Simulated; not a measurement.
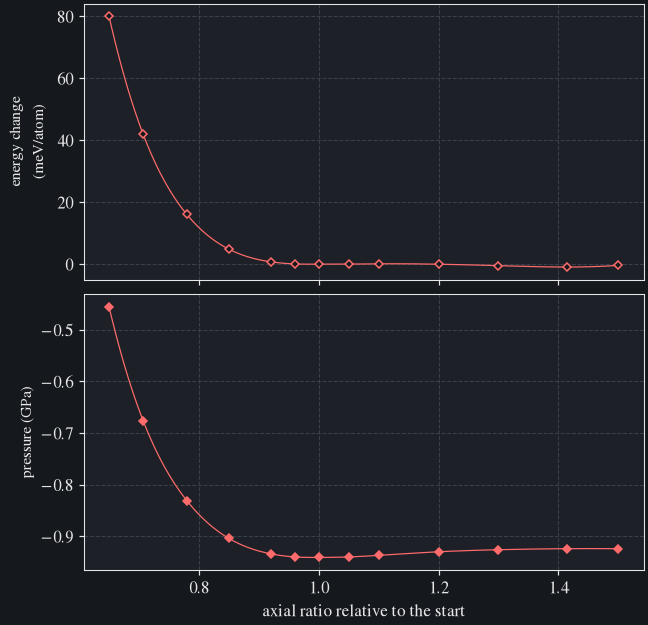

The figure shows the energy change and pressure against relative axial ratio for Na, space group Im-3m (No. 229).

Cell as given: a = 3.668 Å, b = 3.668 Å, c = 3.668 Å, α = 109.47°, β = 109.47°, γ = 109.47°; 1 atom.

How it was computed, with an electronic-structure code: deformation of a crystal at fixed volume, lengths along the axis scaled against those across it, fractional coordinates fixed, by plane-wave density functional theory with PAW datasets, free energies less that of the undisturbed cell, pressure positive in compression; scalar-relativistic. Level: LDA, no spin polarisation.

- wave cutoff: 420 eV
- k mesh: 18×18×18
- occupations: Gaussian
- smearing width: 0.15 eV
- k shift: (0, 0, 0) (mesh steps)
- start: as given
- path: tetragonal
- axis direction: (0, 0, 1) (Cartesian unit vector)

Give the values behind the plot as a table.

```csv
axial ratio relative to the start,energy change (meV/atom),pressure (GPa)
0.650,80.05,-0.455
0.707,41.96,-0.676
0.780,16.04,-0.831
0.850,4.85,-0.904
0.920,0.76,-0.934
0.960,0.08,-0.940
1.000,0.00,-0.941
1.050,0.02,-0.940
1.100,0.12,-0.937
1.200,-0.01,-0.930
1.300,-0.47,-0.926
1.414,-0.92,-0.924
1.500,-0.39,-0.924
```

Note: reference crystal is not relaxed.

Time and hardware: 13 of the runs behind this (LDA single point) took 3.2 to 8.6 s of wall time each (median 7.8 s), on one thread (processor not recorded). Launch command: `dft run input.yaml --threads 1 --pin off --max-ram 1228MiB --backend cpu --events-out ev --progress --plain --runs-dir out`. The program was a development build.
